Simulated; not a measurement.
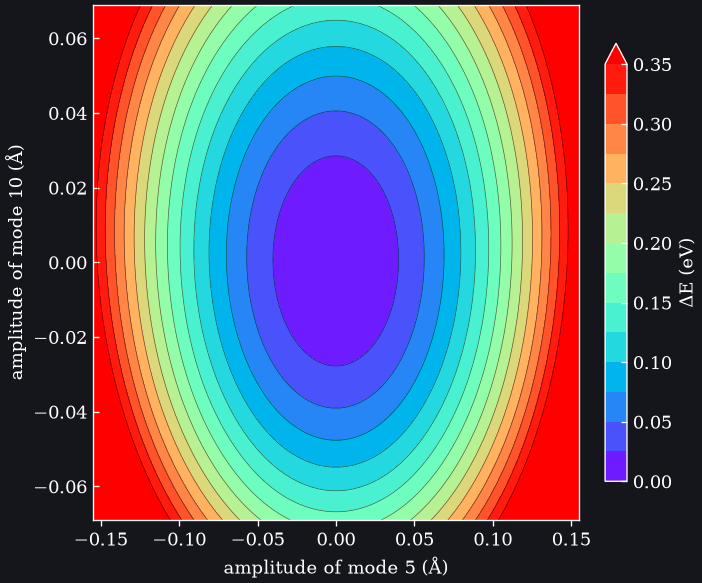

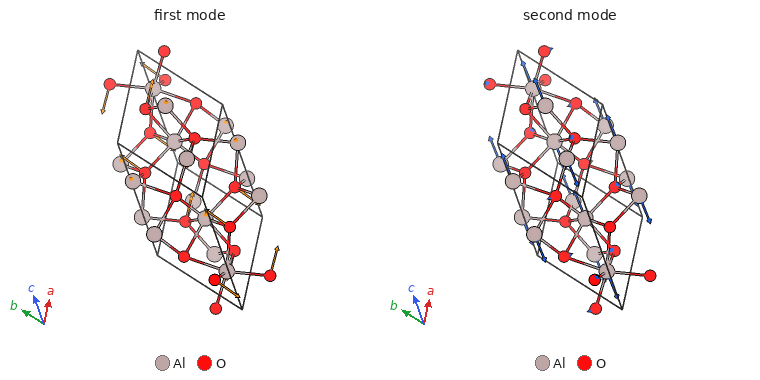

Energy landscape of Al₂O₃ (R-3c, No. 167; 10 atoms in the cell). 
- The energy is mapped over two normal modes frozen in (zone-centre modes of the 10-atom cell of this scan).
- The first coordinate is: amplitude of mode 5 (358 cm⁻¹), largest displacement; the second: amplitude of mode 10 (395 cm⁻¹), largest displacement.
- Nothing is relaxed (the cell and all other modes fixed).
- The scan uses a 9 × 9 grid.
- Points are written as (first, second).
- All energies are given in eV per cell relative to the lowest grid point.
- Level of theory: DFT PBE, scalar-relativistic, plane waves, PAW. Settings: cutoff 520 eV, k-mesh 6×6×6, gaussian smearing 0.05 eV, no spin polarisation.

Drawn: filled contours, one colour for all values above the top of the scale. Between grid points the surface is interpolated. The second picture is the structure at the lowest point

Q: Describe this landscape.

A: The lowest grid point is at (0.000 Å, 0.000 Å). No other kind of well shows on this grid. The highest grid point, (0.155 Å, −0.069 Å), lies 0.589 eV above the lowest. The gap on the k-mesh is 5.9 eV at the lowest point and runs from 5.4 to 5.9 eV over the map.

The values on the grid:

```
second ↓, first →  −0.155  −0.116  −0.077  −0.039  0.000  0.039  0.077  0.116  0.155
            0.069   0.462   0.323   0.223   0.162  0.141  0.162  0.226  0.333  0.486
            0.052   0.412   0.268   0.165   0.102  0.081  0.102  0.168  0.278  0.436
            0.035   0.378   0.230   0.123   0.058  0.036  0.059  0.126  0.240  0.402
            0.017   0.361   0.208   0.099   0.032  0.009  0.032  0.102  0.219  0.385
            0.000   0.362   0.205   0.092   0.023  0.000  0.024  0.095  0.215  0.387
           −0.017   0.382   0.221   0.104   0.033  0.010  0.034  0.107  0.231  0.407
           −0.035   0.422   0.256   0.136   0.063  0.039  0.064  0.139  0.266  0.447
           −0.052   0.482   0.312   0.189   0.114  0.089  0.114  0.192  0.322  0.507
           −0.069   0.564   0.389   0.263   0.186  0.160  0.187  0.266  0.400  0.589
```

Each point was launched as `dft run input.yaml --threads 4 --pin off --max-ram 8192MiB --backend cpu --events-out ev --progress --plain --runs-dir out`. The whole map (81 points run) took 19 min on 4 threads of Arm Neoverse N1 (shared host).

PAW datasets: the set soft_1.
